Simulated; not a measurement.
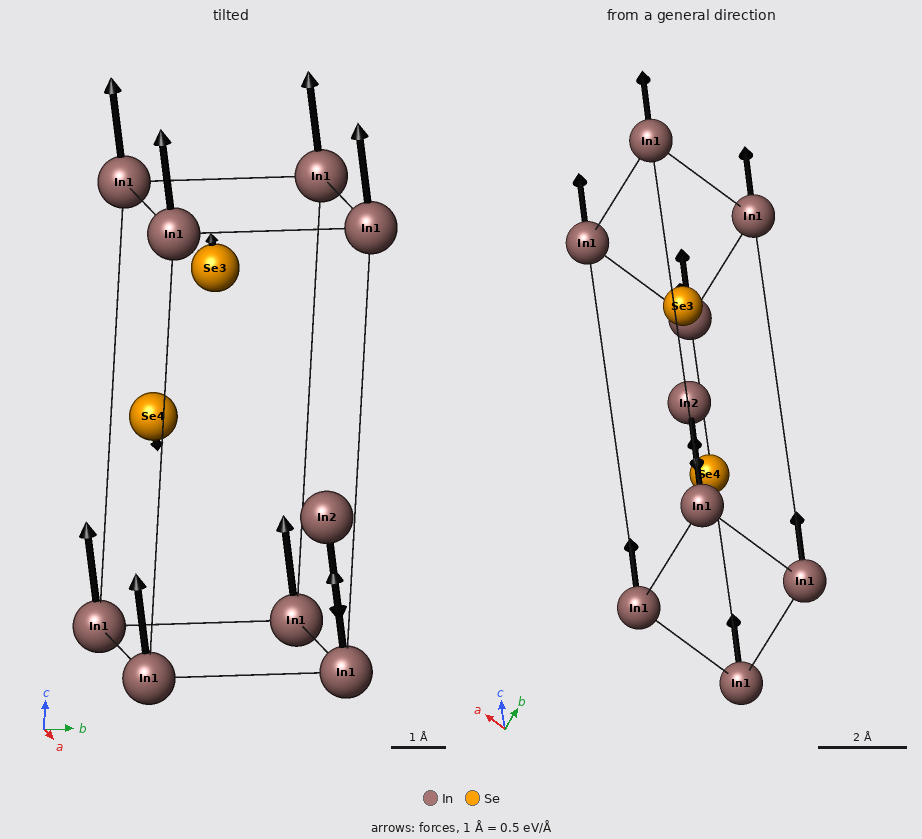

A spheres-only picture of a crystal structure, seen slightly off an axis and from a general direction. The lines enclose the cell (the run's own, in a reduced setting); boundary atoms appear with their images. The arrows are the computed forces on the atoms.

System: InSe. Electronic-structure method: DFT r2SCAN, scalar-relativistic, plane waves, PAW. Parameters: a cutoff energy of 500 eV, k-points about 0.16 Å⁻¹ apart, Gaussian smearing of 0.05 eV, no spin polarisation.

Q: Is this an equilibrium geometry?

A: No. The atoms still feel forces of up to about 0.79 eV/Å, far above a usual threshold of 0.01 to 0.03 eV/Å.

Q: On which atom is the force largest?

A: In1 and In2, about 0.79 eV/Å.

Provenance: an entry, possibly a prediction, of the Crystallography Open Database. The cell was then strained or its atoms displaced on purpose. An electronic-structure calculation with the program was run on it.

The r2SCAN single point behind this (4 atoms in its input) took 58 s of wall time on one thread of Intel Xeon 6975P-C (Granite Rapids), with a peak memory of 1.1 GiB. The host was shared with other jobs. The program was a development build.
